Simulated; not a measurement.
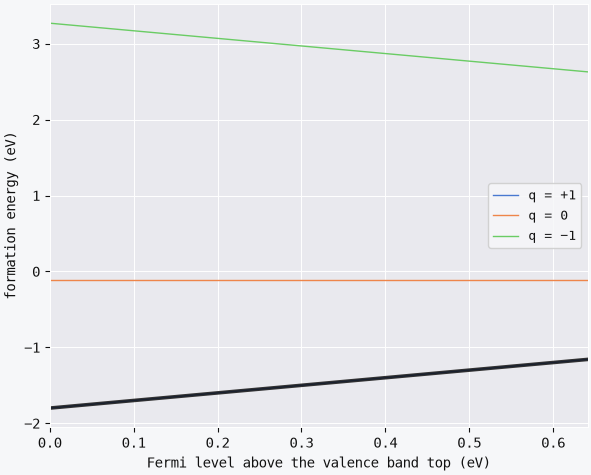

Plotted: formation energy of each charge state against the Fermi level for substitution (removed Zn, added Ga) in ZnO. The thick line follows the lowest charge state; the axis spans the host's computed gap.

The given structure:
```
CELL_PARAMETERS angstrom
0.00000 2.30900 2.30900
2.30900 0.00000 2.30900
2.30900 2.30900 0.00000
ATOMIC_POSITIONS crystal
Zn 0.00000 0.00000 0.00000
O 0.75000 0.75000 0.75000
```

How it was computed, with an electronic-structure code: charge states of a point defect in a periodic supercell, each relaxed, energies over the elements' standard states with the Fermi level at the host's valence band top, point-charge and potential alignment terms added, no band filling term, levels over that top; plane waves with PAW datasets; energies extrapolated to zero smearing. Level: PBE, allowed.

host atoms in supercell 16; wave cutoff 420 eV; k mesh 3×3×3; occupations Gaussian; smearing width 0.01 eV; k shift (0, 0, 0) (mesh steps); start displacement 0 Å; defect kind substitution; removed element Zn; added element Ga; defect place (0, 0, 0) (fraction of the host cell vector); host gap 0.641 eV; static dielectric xx yy zz (11.24, 11.24, 11.24).

### Where do the charge transition levels lie?

Of the charges run, +1 is the lowest at every Fermi level in the gap, so no transition level between them lies inside it.

### Which charge is stable in p-type, intrinsic and n-type conditions?

Of the charges run, the lowest is +1 at the valence band top, +1 at mid-gap and +1 at the conduction band bottom, 0.64 eV higher.

### What is the formation energy at mid-gap?

With the Fermi level at mid-gap the formation energy is −1.5 eV against the elements' standard states.

Keep in mind: a crossing between the sampled k points may be missed; charged cell in a neutralising background; coarse k mesh; fractional moment from partly filled bands; narrow smearing for a metal; odd k mesh can miss points on the zone edge; potential alignment in doubt; small supercell; symmetry that the supercell leaves at the site kept.

Wall time of the runs with 16 atoms in the input: PBE single point, 2.2 s; PBE relaxation (3 runs), 6.8 to 26 s each. They ran on 4 threads of Arm Neoverse V2. Launch command: `dft run input.yaml --threads 4 --pin off --max-ram 8192MiB --backend cpu --events-out ev --progress --plain --runs-dir out`. Each time covers all that its run computed. The machines were shared, so the times are rough. The program was a development build.
